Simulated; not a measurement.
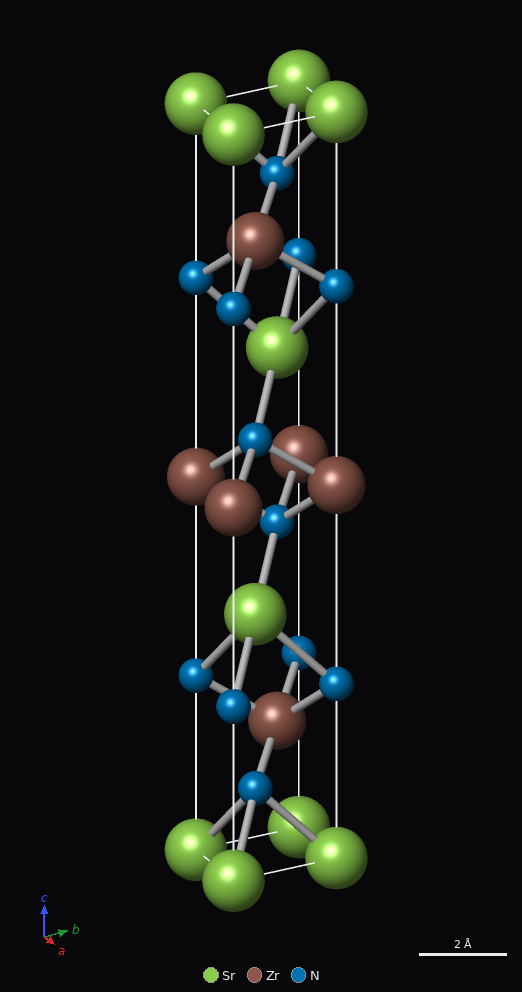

This ball-and-stick model is shown slightly off an axis. The box is the conventional unit cell; atoms on or close to its faces, edges and corners are drawn wherever they repeat. Cell: a = 3.38 Å, b = 3.38 Å, c = 17.79 Å, α = 90.00°, β = 90.00°, γ = 120.00°.

The cell started as a structure listed in the Materials Project. Earlier steps of the study may have refined or changed the cell and positions. A calculation with the program used it as input.

Q: Characterise what is shown.

A: It has the composition SrZrN$_{2}$. Its lattice is rhombohedral (trigonal R), its space group R-3m (No. 166). Prototype: α-NaFeO₂ type. One cell contains 3 Sr, 3 Zr, 6 N, 12 atoms in all. The neighbours of Sr are six N in a distorted octahedral arrangement at about 2.6 Å. Zr is linked to six N in a distorted octahedral arrangement at about 2.3 Å. N sits among three Zr and three Sr in a distorted octahedral arrangement (about 2.3 Å to Zr, 2.6 Å to Sr). Not all metal-metal contacts are counted. With all bonds counted the structure is a three-dimensional framework. Leaving out the bonds to Sr, what remains is ZrN2 layers parallel to (001).

The calculation used an electronic-structure code, DFT PBE, scalar-relativistic, plane waves, PAW, with plane waves up to 420 eV, k-points about 0.18 Å⁻¹ apart, Gaussian smearing of 0.01 eV, no spin polarisation.

Q: Classify it as metallic or gapped, with the value.

A: A semiconductor at this level, with a gap of 0.31 eV, indirect.

Q: What charge does Bader's analysis assign to each element?

A: Sr +1.36 e; Zr +2.21 e; N -1.78 e.

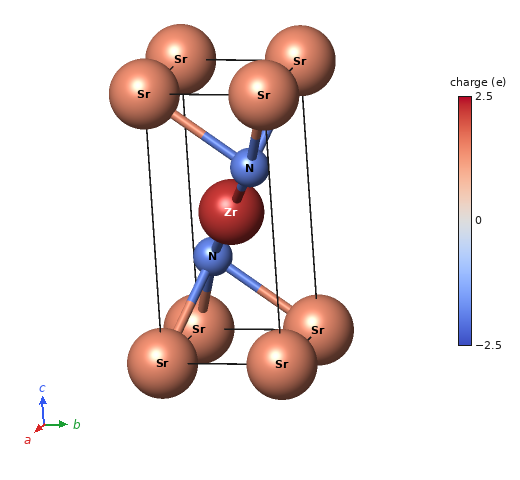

The atoms coloured by those charges. The run's cell of 4 atoms is drawn in a reduced setting, so axes and origin can differ from the first picture.

Q: Can this geometry be taken as optimised?

A: Yes. All forces vanish to within 0.01 eV/Å. The pressure is 0.0 GPa, close to zero.

The PBE single point behind this (4 atoms in its input) took 43 s of wall time on one thread of Intel Xeon 6975P-C (Granite Rapids). The command was `dft run input.yaml --threads 1 --pin off --max-ram 2560MiB --backend cpu --events-out ev --progress --plain --runs-dir out`. The host was shared with other jobs. The program was a development build.
